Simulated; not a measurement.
Given this structure:

```xyz
4
Lattice="4.3099 0.0000 0.0000 -2.1549 3.7325 0.0000 0.0000 0.0000 7.0819" Properties=species:S:1:pos:R:3 pbc="T T T"
In    2.1549    1.2442    3.5447
In    0.0000    2.4883    0.0038
As    2.1549    1.2442    6.1964
As    0.0000    2.4883    2.6555
```

Q: Work out the structure from the coordinates.

A: The stoichiometry is InAs. It is primitive hexagonal, space group P6_3mc (No. 186). In terms of structure types, this is wurtzite. One cell contains 2 In, 2 As, 4 atoms in all. Each In atom has four As in a tetrahedral arrangement at 2.64 to 2.65 Å around it. Each As atom has four In in a tetrahedral arrangement at 2.64 to 2.65 Å around it. The bonds build a three-dimensional framework.

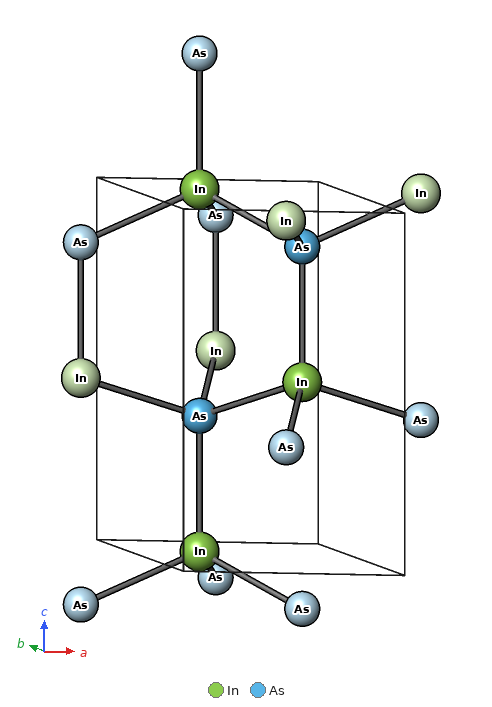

This ball-and-stick model is shown slightly off an axis. The edges of the conventional unit cell are marked. The bonded neighbours beyond the faces are included, in fainter colours.

The structure comes from a structure listed in the Materials Project. Atoms and cell were optimised with DFT r2SCAN, scalar-relativistic, plane waves, PAW.

The r2SCAN cell relaxation behind this (4 atoms in its input) took 2.8 min (wall time) on one thread of Intel Xeon Platinum 8375C (Ice Lake), with a peak memory of 0.78 GiB. Command: `dft run input.yaml --threads 1 --pin off --max-ram 2560MiB --backend cpu --events-out ev --progress --plain --runs-dir out`. The host was shared, and the program was a development build.
